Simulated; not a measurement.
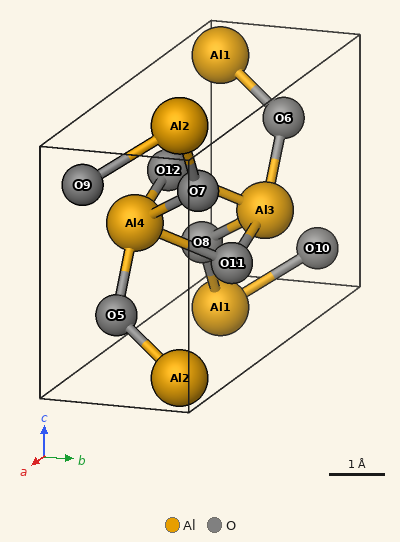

**Figure 1.** The structure of the first run (ball-and-stick view of the cell of the calculation, seen slightly off an axis; atoms are numbered from 1 in the order of the input). An atom can appear more than once, as a periodic image.

## What a change does: geometry relaxation on AlO$_{2}$

System: AlO$_{2}$ (12 atoms in the cell).
Method of the first run: DFT PBE, scalar-relativistic, plane waves, PAW, spin-polarised.

The structure derives from an entry of the Crystallography Open Database. Text and figures count atoms from 1; the logs count them from 0 in places.

## Input, the first run
```yaml
crystal:
  lattice:
    - [9.3490740712, 0.0, 0.0]
    - [0.0, 2.916959788, 0.0]
    - [0.0, 0.0, 4.8204042262]
  atoms:
    - { symbol: Al, position: [0.162898002, 0.25, 0.9579588574] }
    - { symbol: Al, position: [0.837101998, 0.75, 0.0420411426] }
    - { symbol: Al, position: [0.337101998, 0.75, 0.4579588574] }
    - { symbol: Al, position: [0.662898002, 0.25, 0.5420411426] }
    - { symbol: O, position: [0.7709720981, 0.25, 0.2300347538] }
    - { symbol: O, position: [0.2290279019, 0.75, 0.7699652462] }
    - { symbol: O, position: [0.7290279019, 0.75, 0.7300347538] }
    - { symbol: O, position: [0.2709720981, 0.25, 0.2699652462] }
    - { symbol: O, position: [0.9685710794, 0.25, 0.8453600931], spin: 0.91 }
    - { symbol: O, position: [0.0314289206, 0.75, 0.1546399069], spin: 0.91 }
    - { symbol: O, position: [0.5314289206, 0.75, 0.3453600931], spin: 0.91 }
    - { symbol: O, position: [0.4685710794, 0.25, 0.6546399069], spin: 0.91 }
basis:
  ecutwfc: 420
kpoints:
  mp_grid: { grid: [4, 12, 8] }
hamiltonian:
  xc: pbe
scf:
  occupations: { method: gaussian, width: 0.01 }
output:
  forces: true
  stress: true
  eigenvalues: true
  populations: true
magnetization:
  spin_polarized: true
relax:
  adjacent_minimum: "off"
  f_tol: 0.001
  max_steps: 60
  cell: { stress_tol: 0.01 }
```

Command:
```bash
dft run input.yaml --threads 4 --pin off --max-ram 12288MiB --backend cpu --events-out ev --progress --plain --runs-dir out
```

Hardware: 4 threads of Intel Xeon (Granite Rapids), 32 GiB of memory available, shared host.

## Output, shortened to warnings, some set-up lines, iterations and results (the first run)
```
Basis set: ecut = 420 eV, 2575 PW (Γ), exchange–correlation on 128×40×72 points (8 copies of the dense FFT grid, shifted against one another)
Symmetry: 8 space group operations
k-points: 105 of 384
Initial density: superposition of atomic densities (chi_scale 0.1, normalization cell, long waves kept (reshape's long-wave potential 0.04 eV rms))
[...]
SCF iter   1: F=—  HF=-6699.939542 eV  |F-HF|=—  |Δ(HF+E_count)|=         —  Δρ=6.78e-2 (↑6.03e-2 ↓6.78e-2)  dr2=1.84e1  dr2_m=7.95e-1  M=4.000 μB ∫|m|=4.090 μB  β_m=1.00  …
SCF iter   2: F=—  HF=-6696.082205 eV  |F-HF|=—  |Δ(HF+E_count)|=    3.86e0  Δρ=2.74e-2 (↑2.74e-2 ↓2.70e-2)  dr2=4.10e0  dr2_m=1.01e-2  M=4.000 μB ∫|m|=4.140 μB  β_m=1.00  …
SCF iter   3: F=—  HF=-6695.241431 eV  |F-HF|=—  |Δ(HF+E_count)|=   8.41e-1  Δρ=1.66e-2 (↑1.56e-2 ↓1.66e-2)  dr2=6.62e-1  dr2_m=7.84e-3  M=4.000 μB ∫|m|=4.154 μB  β_m=0.30  …
SCF iter   4: F=—  HF=-6695.220559 eV  |F-HF|=—  |Δ(HF+E_count)|=   2.09e-2  Δρ=6.10e-3 (↑6.10e-3 ↓4.07e-3)  dr2=1.46e-1  dr2_m=2.77e-3  M=4.000 μB ∫|m|=4.155 μB  β_m=1.00  …
SCF iter   5: F=—  HF=-6695.237742 eV  |F-HF|=—  |Δ(HF+E_count)|=   1.72e-2  Δρ=2.91e-3 (↑2.91e-3 ↓2.30e-3)  dr2=2.73e-2  dr2_m=9.32e-4  M=4.000 μB ∫|m|=4.164 μB  β_m=0.30  …
[... 66 lines ...]
SCF iter   4: F=—  HF=-6695.276654 eV  |F-HF|=—  |Δ(HF+E_count)|=   7.20e-7  Δρ=1.62e-7 (↑1.33e-7 ↓1.62e-7)  dr2=3.31e-11  dr2_m=2.69e-12  M=4.000 μB ∫|m|=4.173 μB  β_m=0.48  …
SCF iter   5: F=—  HF=-6695.276654 eV  |F-HF|=—  |Δ(HF+E_count)|=  4.00e-11  Δρ=1.04e-7 (↑9.79e-8 ↓1.04e-7)  dr2=1.54e-11  dr2_m=9.44e-13  M=4.000 μB ∫|m|=4.173 μB  β_m=0.74  …
SCF iter   6: F=-6695.276654 eV  HF=-6695.276654 eV  |F-HF|=0.00e0  |Δ(HF+E_count)|=  1.82e-12  Δρ=1.03e-8 (↑7.85e-9 ↓1.03e-8)  dr2=1.52e-13  dr2_m=1.41e-14  M=4.000 μB …
SCF 9 converged in 6 iterations: F = -6695.276654 eV  dr2 = 1.52e-13
relax step   9: F+E_penalty+E_count = -6695.27665393 eV  Δ(F+E_penalty+E_count) = -2.007e-5 eV  max|allowed force component| = 3.983e-4 eV/Å  Δτ_max = 0.0000 Å  P = +0.001 …
basis re-selected at this cell: Δ(F+E_penalty+E_count) = -2.007e-5 eV, ΔP = +0.000 GPa vs the last step (what re-selecting the basis moved, of the pressure what is left beyond the Pulay correction that the steps carried, after the strain that the cell walked since its last selection, with what the …
SCF converged after 6 iterations
Magnetization: 4.0000 μB (32.0000 up, 28.0000 down)
Absolute magnetization: 4.1738 μB (∫|ρ↑−ρ↓|, with the PAW one-centre terms)
Spin contamination: 0.0157 ħ² per cell (⟨S²⟩ above its minimum at these occupations)
Per-site moments (μB) at R_I (Å): [(-0.003946625784283564, 0.747305501606564), (-0.003946625784283387, 0.7473055016065641), (-0.003946625784283406, 0.747305501606564), (-0.003946625784283421, 0.7473055016065638), (0.05784158358970287, 0.7473055016065638), (0.05784158358970294, 0.747305501606564), …
Free energy (F): -6695.276654 eV
Harris-Foulkes:  -6695.276654 eV  (|F-HF|=0.00e0)
Internal energy: -6695.276654 eV  (E = F + TS)
E sigma→0 (E₀):  -6695.276654 eV
Fermi energy:    4.405301 eV
--- Per-component energies (eV) ---
  E_band       = -152.417192
  E_kinetic    = 1506.674778
  E_local      = -3296.672907  (includes V_loc(G=0)·N_el)
  E_nonlocal   = 423.951064
  E_hartree    = 1193.412013
  E_xc         = -751.473387
  E_vxc        = -871.934155  (∫ρ·V_xc dr)
  E_paw        = -3134.732949  (= ΣΔE_a)
  E_vpaw       = -301.279502  (= ΣTr[D̂ρ^β])
  E_aug_tail   = 0.019498  (compensation charges beyond the density's cutoff)
  E_ewald      = -2636.454764
  E_smearing   = -0.000000  (= −TS)
  E_closure    = -0.000000  (closes the sum)
  Σ components = -6695.276654   (vs F -6695.276654, Δ=0.00e0)
--- Forces (eV/Å), atoms counted from 1 ---
  atom   1  Al    -0.00036904    -0.00000000    -0.00039829
  atom   2  Al     0.00036904     0.00000000     0.00039829
  atom   3  Al     0.00036904    -0.00000000    -0.00039829
  atom   4  Al    -0.00036904     0.00000000     0.00039829
  atom   5  O     -0.00004619    -0.00000000    -0.00035920
  atom   6  O      0.00004619     0.00000000     0.00035920
[...]
```

The second run used a changed input.

## The two runs side by side

```tsv
quantity	the first run	the second run
outcome	converged	converged
free energy per atom (eV)	−557.9397	−557.9396
gap on the mesh (eV)	0.14	0.18
net moment of the cell (μB)	4.00	4.00
absolute moment of the cell (μB)	4.17	4.17
pressure (GPa)	0.00	0.00
largest force (eV/Å)	0.001	0.001
SCF iterations	58	50
irreducible k-points	105	24
wall time (shared host)	75 s	17 s
```

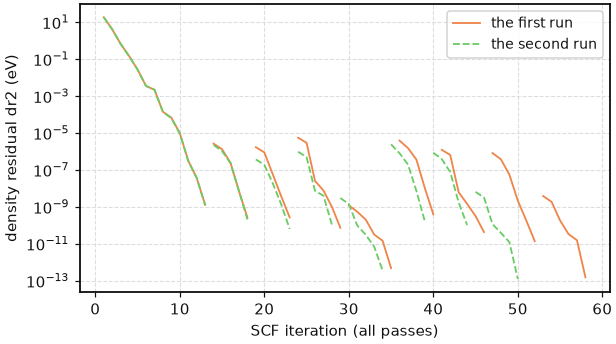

**Figure 2.** Convergence of the two runs: density residual dr2 against the SCF iteration. A break in a curve parts two SCF passes. The first run takes 58 iterations in all, and the second run takes 50.

What was changed in the input?

The change (lines with − go, lines with + come):
```diff
-  mp_grid: { grid: [4, 12, 8] }
+  mp_grid: { grid: [2, 6, 4] }
-  populations: true
```

The free energy of the second run is 0.09 meV per atom higher, which measures how much it depends on this numerical setting. The gap on the mesh goes from 0.14 to 0.18 eV. The SCF takes 50 iterations over all geometry steps against 58. The irreducible k-points go from 105 to 24. On the same kind of shared host the second run took about 0.23 times as long.

## Output, shortened to warnings, some set-up lines, iterations and results (the second run)
```
Basis set: ecut = 420 eV, 2575 PW (Γ), exchange–correlation on 128×40×72 points (8 copies of the dense FFT grid, shifted against one another)
Symmetry: 8 space group operations
k-points: 24 of 48
Initial density: superposition of atomic densities (chi_scale 0.1, normalization cell, long waves kept (reshape's long-wave potential 0.04 eV rms))
[...]
SCF iter   1: F=—  HF=-6699.938134 eV  |F-HF|=—  |Δ(HF+E_count)|=         —  Δρ=6.78e-2 (↑6.03e-2 ↓6.78e-2)  dr2=1.84e1  dr2_m=7.95e-1  M=4.000 μB ∫|m|=4.090 μB  β_m=1.00  …
SCF iter   2: F=—  HF=-6696.081330 eV  |F-HF|=—  |Δ(HF+E_count)|=    3.86e0  Δρ=2.74e-2 (↑2.74e-2 ↓2.70e-2)  dr2=4.10e0  dr2_m=1.01e-2  M=4.000 μB ∫|m|=4.140 μB  β_m=1.00  …
SCF iter   3: F=—  HF=-6695.240404 eV  |F-HF|=—  |Δ(HF+E_count)|=   8.41e-1  Δρ=1.66e-2 (↑1.56e-2 ↓1.66e-2)  dr2=6.62e-1  dr2_m=7.73e-3  M=4.000 μB ∫|m|=4.154 μB  β_m=0.30  …
SCF iter   4: F=—  HF=-6695.219082 eV  |F-HF|=—  |Δ(HF+E_count)|=   2.13e-2  Δρ=6.07e-3 (↑6.07e-3 ↓4.05e-3)  dr2=1.44e-1  dr2_m=2.78e-3  M=4.000 μB ∫|m|=4.155 μB  β_m=1.00  …
SCF iter   5: F=—  HF=-6695.236539 eV  |F-HF|=—  |Δ(HF+E_count)|=   1.75e-2  Δρ=2.89e-3 (↑2.89e-3 ↓2.29e-3)  dr2=2.69e-2  dr2_m=9.25e-4  M=4.000 μB ∫|m|=4.164 μB  β_m=0.30  …
[... 56 lines ...]
SCF iter   4: F=—  HF=-6695.275528 eV  |F-HF|=—  |Δ(HF+E_count)|=   7.01e-7  Δρ=1.58e-7 (↑1.38e-7 ↓1.58e-7)  dr2=3.84e-11  dr2_m=1.87e-12  M=4.000 μB ∫|m|=4.173 μB  β_m=0.79  …
SCF iter   5: F=—  HF=-6695.275528 eV  |F-HF|=—  |Δ(HF+E_count)|=  1.91e-11  Δρ=7.48e-8 (↑7.24e-8 ↓7.48e-8)  dr2=1.21e-11  dr2_m=1.96e-13  M=4.000 μB ∫|m|=4.173 μB  β_m=0.79  …
SCF iter   6: F=-6695.275528 eV  HF=-6695.275528 eV  |F-HF|=9.09e-13  |Δ(HF+E_count)|=  9.09e-13  Δρ=9.11e-9 (↑6.93e-9 ↓9.11e-9)  dr2=1.23e-13  dr2_m=2.15e-14  M=4.000 μB …
SCF 8 converged in 6 iterations: F = -6695.275528 eV  dr2 = 1.23e-13
relax step   8: F+E_penalty+E_count = -6695.27552794 eV  Δ(F+E_penalty+E_count) = -3.121e-5 eV  max|allowed force component| = 5.090e-4 eV/Å  Δτ_max = 0.0000 Å  P = +0.003 …
basis re-selected at this cell: Δ(F+E_penalty+E_count) = -3.121e-5 eV, ΔP = +0.000 GPa vs the last step (what re-selecting the basis moved, of the pressure what is left beyond the Pulay correction that the steps carried, after the strain that the cell walked since its last selection, with what the …
SCF converged after 6 iterations
Magnetization: 4.0000 μB (32.0000 up, 28.0000 down)
Absolute magnetization: 4.1737 μB (∫|ρ↑−ρ↓|, with the PAW one-centre terms)
Spin contamination: 0.0157 ħ² per cell (⟨S²⟩ above its minimum at these occupations)
Per-site moments (μB) at R_I (Å): [(-0.003943717005587774, 0.7473077785856324), (-0.003943717005587573, 0.747307778585632), (-0.00394371700558752, 0.7473077785856322), (-0.003943717005587535, 0.7473077785856319), (0.05762074578138873, 0.7473077785856319), (0.05762074578138876, 0.7473077785856322), …
Free energy (F): -6695.275528 eV
Harris-Foulkes:  -6695.275528 eV  (|F-HF|=9.09e-13)
Internal energy: -6695.275528 eV  (E = F + TS)
E sigma→0 (E₀):  -6695.275528 eV
Fermi energy:    4.426788 eV
--- Per-component energies (eV) ---
  E_band       = -152.393930
  E_kinetic    = 1506.679227
  E_local      = -3296.727098  (includes V_loc(G=0)·N_el)
  E_nonlocal   = 423.953262
  E_hartree    = 1193.449281
  E_xc         = -751.474135
  E_vxc        = -871.935066  (∫ρ·V_xc dr)
  E_paw        = -3134.735339  (= ΣΔE_a)
  E_vpaw       = -301.282321  (= ΣTr[D̂ρ^β])
  E_aug_tail   = 0.019498  (compensation charges beyond the density's cutoff)
  E_ewald      = -2636.440225
  E_smearing   = -0.000000  (= −TS)
  E_closure    = 0.000000  (closes the sum)
  Σ components = -6695.275528   (vs F -6695.275528, Δ=0.00e0)
--- Forces (eV/Å), atoms counted from 1 ---
  atom   1  Al    -0.00028555     0.00000000     0.00027855
  atom   2  Al     0.00028555     0.00000000    -0.00027855
  atom   3  Al     0.00028555     0.00000000     0.00027855
  atom   4  Al    -0.00028555     0.00000000    -0.00027855
  atom   5  O      0.00010490     0.00000000    -0.00012441
  atom   6  O     -0.00010490     0.00000000     0.00012441
[...]
```

For the second run: These settings are looser than, or depart from, a standard set-up, so the numbers are not reference values for this system. The mesh needn't hold the band edges, so the true gap of this method can differ.
